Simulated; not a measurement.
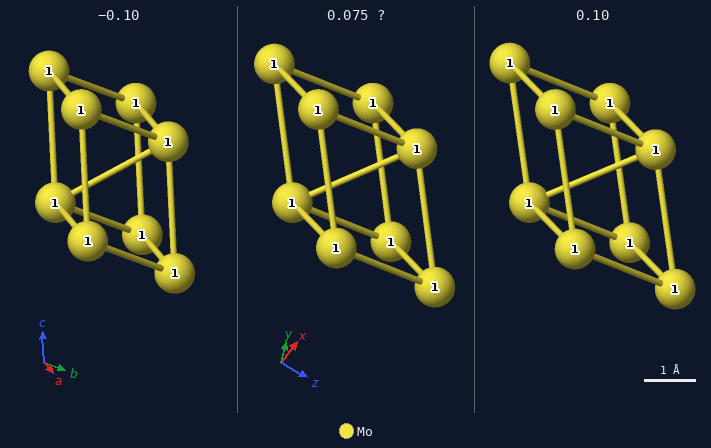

Energy scan for solid Mo (Im-3m), in which the cell is strained along z alone, with the atoms kept at their fractional coordinates. x, y and z are the Cartesian axes of the input. Style: ball-and-stick. Shown: the cell of the calculation, slightly off an axis.

All numbers below come from DFT PBEsol, scalar-relativistic, plane waves, PAW. (plane-wave cutoff 420 eV; k-point mesh 22 × 22 × 22; occupations gaussian; smearing width 0.15 eV; no spin polarisation). Energies (free energies at the smearing named) are counted from the cell as listed in its source, which wasn't relaxed.

| strain | ΔE (meV/atom) |
| --- | --- |
| −0.1000 | 247.5 |
| −0.0750 | 126.6 |
| −0.0500 | 47.8 |
| −0.0250 | 7.2 |
| 0.0000 | 0.0 |
| 0.0250 | 21.3 |
| 0.0500 | 66.8 |
| 0.0750 | ? |
| 0.0875 | 171.4 |
| 0.1000 | 214.1 |

One row is withheld. What is its energy?

Answer. A straight line between the two neighbours gives 136.5 meV/atom. A cubic through the four nearest rows (0.0250, 0.0500, 0.0875, 0.1000) gives, with Lagrange weights, (−0.0667)(21.3) + (0.3333)(66.8) + (1.0667)(171.4) + (−0.3333)(214.1) = 132.3 meV/atom. The calculation gives 132.3 meV/atom, so the cubic is right to the digits shown and the straight line 4.2 meV/atom too high, as the curve bends upwards here.

The whole profile:

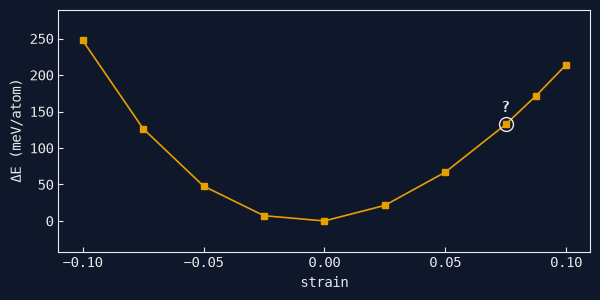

Time and hardware: 10 of the runs behind this (PBEsol single point) needed 4.5 to 13 s of wall time each (median 8.9 s), on one thread of Arm Neoverse V1. Launch command: `dft run input.yaml --threads 1 --pin off --max-ram 2560MiB --backend cpu --events-out ev --progress --plain --runs-dir out`. The hosts were shared, and the program was a development build.
